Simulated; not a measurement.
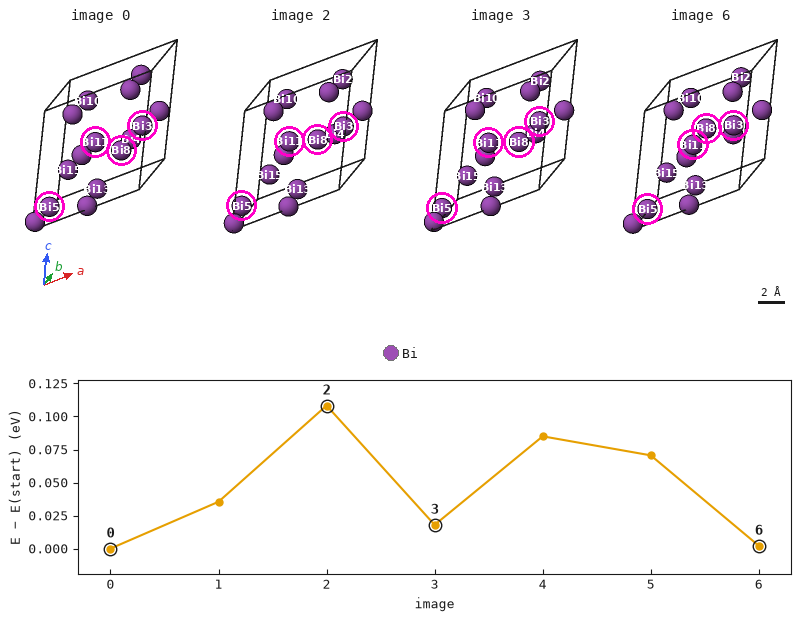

NEB run on a defect cell of composition Bi with a Bi vacancy (15 atoms in the cell). Images are numbered from 0 (start) to 6 (end). Style: spheres-only. Shown: the reduced simulation cell (origin moved), slightly off an axis. The atoms that move most are ringed. Lengths and directions refer to the drawn axes.

All numbers below come from DFT, PAW plane waves, PBE.

Input file:
```yaml
crystal:
  lattice:
    - [4.59636501, 7.96113772, -3.98e-06]
    - [-4.59636501, 7.96113772, -3.98e-06]
    - [0.0, -5.30742115, 7.99561466]
  atoms:
    - { symbol: Bi, position: [0.11595656, 0.11463997, 0.35134538] }
    - { symbol: Bi, position: [0.38347819, 0.38218264, 0.14945495] }
    - { symbol: Bi, position: [0.11784425, 0.11135081, 0.85013113] }
    - { symbol: Bi, position: [0.38622595, 0.3836907, 0.65032876] }
    - { symbol: Bi, position: [0.11393965, 0.62148825, 0.3507918] }
    - { symbol: Bi, position: [0.37768479, 0.88355573, 0.14601846] }
    - { symbol: Bi, position: [0.11709267, 0.61558859, 0.84977605] }
    - { symbol: Bi, position: [0.38270011, 0.87945618, 0.64716363] }
    - { symbol: Bi, position: [0.62386284, 0.10829916, 0.34804114] }
    - { symbol: Bi, position: [0.88058177, 0.38291518, 0.14463082] }
    - { symbol: Bi, position: [0.61748153, 0.11930388, 0.85506742] }
    - { symbol: Bi, position: [0.88719952, 0.38466292, 0.65121084] }
    - { symbol: Bi, position: [0.61709896, 0.61820433, 0.34889808] }
    - { symbol: Bi, position: [0.88066577, 0.88281781, 0.15176624] }
    - { symbol: Bi, position: [0.88078055, 0.87853391, 0.6458956] }
kpoints:
  mp_grid: { grid: [2, 2, 2] }
magnetization:
  spin_polarized: false
scf:
  occupations: { method: fermi_dirac, width: 0.05 }
hamiltonian:
  pseudopotentials: { kind: paw }
  xc: pbe
basis:
  ecutwfc: 420
neb:
  images: 5
  relax_end_points: true
  climbing: true
  f_tol: 0.1
  max_iterations: 40
  order_check: false
  final_atoms:
    - { symbol: Bi, position: [0.11595656, 0.11463997, 0.35134538] }
    - { symbol: Bi, position: [0.38347819, 0.38218264, 0.14945495] }
    - { symbol: Bi, position: [0.11784425, 0.11135081, 0.85013113] }
    - { symbol: Bi, position: [0.38622595, 0.3836907, 0.65032876] }
    - { symbol: Bi, position: [0.11393965, 0.62148825, 0.3507918] }
    - { symbol: Bi, position: [0.37768479, 0.88355573, 0.14601846] }
    - { symbol: Bi, position: [0.11709267, 0.61558859, 0.84977605] }
    - { symbol: Bi, position: [0.61921051, 0.61991122, 0.85176077] }
    - { symbol: Bi, position: [0.62386284, 0.10829916, 0.34804114] }
    - { symbol: Bi, position: [0.88058177, 0.38291518, 0.14463082] }
    - { symbol: Bi, position: [0.61748153, 0.11930388, 0.85506742] }
    - { symbol: Bi, position: [0.88719952, 0.38466292, 0.65121084] }
    - { symbol: Bi, position: [0.61709896, 0.61820433, 0.34889808] }
    - { symbol: Bi, position: [0.88066577, 0.88281781, 0.15176624] }
    - { symbol: Bi, position: [0.88078055, 0.87853391, 0.6458956] }
```

Run as
```bash
dft run input.yaml --threads 4 --pin off --max-ram 8192MiB --backend cpu --events-out ev --progress --plain --runs-dir out
```

Q: Describe the mechanism and the energy profile.

A: The barrier is about 0.108 eV in both directions, with image 2 at the top; the ends have nearly the same energy. The profile has 2 maxima (images 2, 4) with a dip at image 3 (+0.018 eV), so the process runs in steps. The path has more than one stage, and so few images may leave a stage unresolved. A Bi atom travels furthest, 2.18 Å from end to end, roughly along [−2 1 2], on a path that bends up to 0.45 Å away from the straight line. At the highest image its nearest neighbour (Bi) is 3.09 Å away, against 3.15 Å at the start, and the surrounding atoms stand up to 0.56 Å off the mean of their end positions. The band converged in 16 iterations. The largest component of the band force went from 0.35 to 0.05 eV/Å. The climbing image converged on the top of the path. Its curvatures weren't checked. The force threshold of 0.1 eV/Å is loose, so the barrier is approximate.

The run took 27 min on 4 threads of Arm Neoverse V1, with other jobs on the host, peak memory 3.9 GiB.
